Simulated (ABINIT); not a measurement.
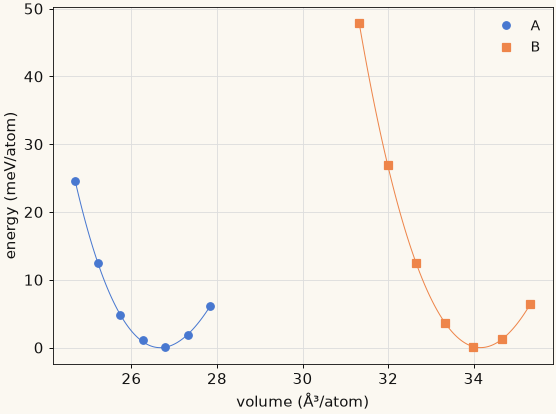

The figure compares two calculations of the energy against volume, each curve from its own zero. The first is for MgTe, space group Fm-3m (No. 225).

The cell holds 2 atoms.

Calculation (ABINIT 10.8.3): plane-wave DFT, no spin polarisation; energies at scaled volumes of the given cell, shape and fractions fixed, counted from the fit's minimum, third-order Birch-Murnaghan fit. Level: PBE.

| setting | value |
| --- | --- |
| k mesh | 8×8×8 |
| occupations | Fermi–Dirac |
| smearing width | 0.05 eV |
| potentials | JTH PAW PBE v2.0 |
| wave cutoff | 517 eV |
| program settings | ecut fine grid 1034.03 eV |

In the second, Mg is replaced by La on all its sites, which gives LaTe in the same structure. The second calculation uses wave cutoff 408.1708 eV and k mesh 7×7×7.

Which of A and B is the second calculation, and what did the change do?

Answer. B. The equilibrium volume rises from 26.67 to 34.16 Å³/atom (+28 %) and the bulk modulus rises from 43.2 to 55.3 GPa (+28 %).

For both, limits of the calculation: pressures at fixed basis lie under the slope of the energies.

V0 and the bulk modulus come from third-order Birch–Murnaghan fits.

Timing: of two timed runs behind this (PBE equation of state; inputs of 2 atoms), the shorter took 65 s of wall time and the longer 94 s, on one thread of Arm Neoverse V1 or Arm Neoverse V2. Launch command: `abinit run.abi > log 2>&1`. The hosts were shared with other jobs.
